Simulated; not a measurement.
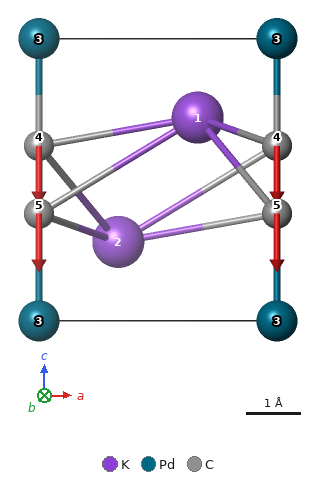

A scan of crystalline K₂PdC₂ (P-3m1): the whole C sublattice is shifted rigidly, towards the nearest copy of atom 5 (C) at 1.264 Å, all else fixed. The picture shows the reference cell. The red arrows give the direction of positive displacement. The picture is a ball-and-stick view of the cell of the calculation, seen along the b axis.

Computed with DFT LDA, scalar-relativistic, plane waves, PAW. Settings: plane-wave cutoff 420 eV; k-point mesh 6 × 6 × 6; occupations gaussian; smearing width 0.05 eV; no spin polarisation. Energies (free energies at the smearing named) are counted from the cell as listed in its source, which wasn't relaxed.

The input:
```yaml
crystal:
  lattice:
    - [5.1181840614, 0.0, 0.0]
    - [-2.5590920307, 4.4324774185, 0.0]
    - [0.0, 0.0, 5.25813718]
  atoms:
    - { symbol: K, position: [0.6666666667, 0.3333333333, 0.72019821] }
    - { symbol: K, position: [0.3333333333, 0.6666666667, 0.27980179] }
    - { symbol: Pd, position: [0.0, 0.0, 0.0] }
    - { symbol: C, position: [0.0, 0.0, 0.62019678] }
    - { symbol: C, position: [0.0, 0.0, 0.37980322] }
basis:
  ecutwfc: 420
kpoints:
  mp_grid: { grid: [6, 6, 6] }
hamiltonian:
  xc: lda
scf:
  occupations: { method: gaussian, width: 0.05 }
output:
  forces: true
  stress: true
  eigenvalues: true
```

Predict the energy profile (the displacement: −0.1000, −0.0750, −0.0500, −0.0250, 0.0000, 0.0125, 0.0250, 0.0375, 0.0500, 0.0625, 0.0750, 0.0875, 0.1000 Å).

```
displacement (Å)  energy change (meV/cell)
         −0.1000                      91.5
         −0.0750                      51.0
         −0.0500                      22.5
         −0.0250                       5.6
          0.0000                       0.0
          0.0125                       1.4
          0.0250                       5.6
          0.0375                      12.6
          0.0500                      22.5
          0.0625                      35.3
          0.0750                      51.0
          0.0875                      69.7
          0.1000                      91.5
```

Points that are alike by symmetry were computed once.

Of the computed points the lowest is at the displacement 0.00 Å, 0.0 meV/cell. At the ends of the scan the energy is 91.5 meV/cell (−0.10 Å) and 91.5 meV/cell (0.10 Å). The curvature at zero is about 18 eV/Å² per cell. The well is symmetric. The distortion takes the space group from P-3m1 to P3m1.

Cost: 9 of the runs behind this (LDA single point; inputs of 5 atoms) needed 2.9 to 4.8 s of wall time each (median 4.6 s), on one thread (processor not recorded). The program was a development build.
